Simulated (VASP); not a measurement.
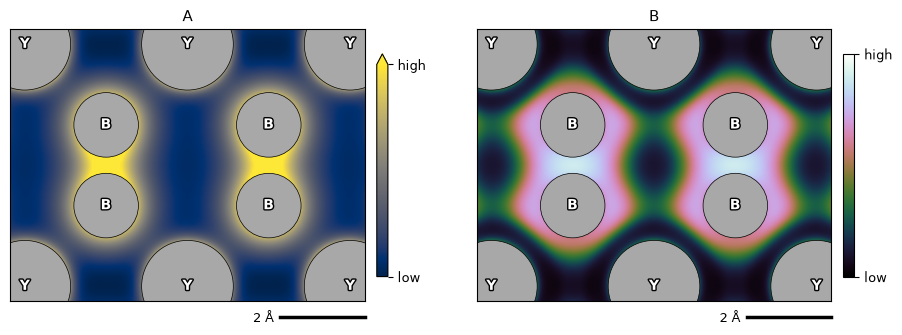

YB2: 2 fields on the (110) plane of the conventional cell, with unlabelled colour scales. Grey discs cover the atomic cores.

Space group P6/mmm.

Computed with VASP 6.6.1, Kohn-Sham DFT of a periodic cell, PBE, VASP PAW PBE potentials, gw, light.

Match the panels to the quantities (electron localisation function and valence pseudo-density).

Answer. Panel A: valence pseudo-density. Panel B: electron localisation function. From the grid: B–B (1.91 Å): ρ is about 0.66 e/Å³ halfway; the ELF peaks at about 0.90 between the atoms. Y–B (2.71 Å): ρ at the midpoint is about 0.22 e/Å³; the ELF peaks at about 0.65 in the valence shell of B, 0.8 Å from its nucleus, and is about 0.15 at the midpoint.

Cost: the PBE single point behind this (3 atoms in its input) took 52 s (wall time) on one MPI rank of AMD EPYC 7R43 (Zen 3). Launch command: `mpirun -np 1 vasp_std > vasp.out`. The host was shared, so the time is rough.
